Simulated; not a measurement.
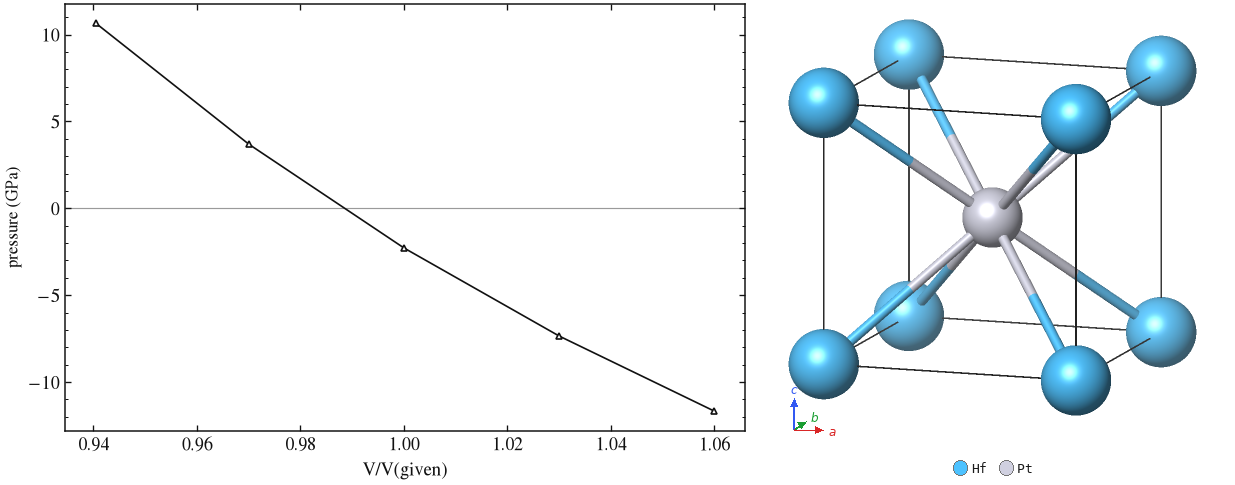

How it was computed, with an electronic-structure code: periodic Kohn-Sham DFT of a crystal at fixed atoms, scaled to the stated factor times the given cell; pressure positive in compression. Level: r2SCAN.

```json
{"setting": "method", "value": "frozen-core PAW"}
{"setting": "relativity", "value": "scalar"}
{"setting": "k mesh", "value": "11×11×11"}
{"setting": "occupations", "value": "Fermi–Dirac"}
{"setting": "smearing width", "value": "0.03 eV"}
{"setting": "wave cutoff", "value": "500 eV"}
{"setting": "PAW set", "value": "soft_2"}
```

Cell as given: a = 3.330 Å, b = 3.330 Å, c = 3.330 Å, α = 90.00°, β = 90.00°, γ = 90.00°; 2 atoms.

**Figure.** Pressure against V/V(given) for HfPt, space group Pm-3m (No. 221). The conventional cell is drawn beside the plot.

V(given) is 18.46 Å³/atom.

The pressure falls from 10.6 GPa at V/V(given) 0.941 to −11.7 GPa at 1.060, and changes sign near 0.989. The volume at zero pressure from a fit of the pressures is 18.2 Å³/atom. The bulk modulus from that fit is 195 GPa.

Keep in mind: PAW files made with PBE; no spin-orbit coupling on heavy atoms.

Input of one of the runs behind the figure:
```
crystal:
  lattice:
    - [3.329778, 0.0, 0.0]
    - [0.0, 3.329778, 0.0]
    - [0.0, 0.0, 3.329778]
  atoms:
    - { symbol: Hf, position: [0.0, 0.0, 0.0] }
    - { symbol: Pt, position: [0.5, 0.5, 0.5] }
kpoints:
  mp_grid: { grid: [11, 11, 11] }
  band_path:
    path:
      - [0.0, 0.0, 0.0]
      - [0.0, 0.5, 0.0]
      - [0.5, 0.5, 0.0]
      - [0.0, 0.0, 0.0]
      - [0.5, 0.5, 0.5]
      - [0.0, 0.5, 0.0]
      - [0.5, 0.5, 0.5]
      - [0.5, 0.5, 0.0]
    npoints: 8
scf:
  occupations: { method: fermi_dirac, width: 0.03 }
hamiltonian:
  xc: r2scan
  pseudopotentials: { kind: paw }
output:
  forces: true
  stress: true
  eigenvalues: true
  efg: { contact_densities: true }
  populations: true
  bader: true
  dos: { projected: true, de: 0.2, e_range: [-14, 8] }
  write_density: true
  write_potential: true
  elf: true
  volumetric_format: npy
```

Launched with:
```bash
dft run input.yaml --threads 1 --pin off --max-ram 2048MiB --backend cpu --events-out ev --progress --plain --runs-dir out
```

Timing: 5 timed runs behind this (inputs of 2 atoms) took 5.7 to 16 s of wall time each (median 6.8 s), on one thread (processor not recorded). The program was a development build.
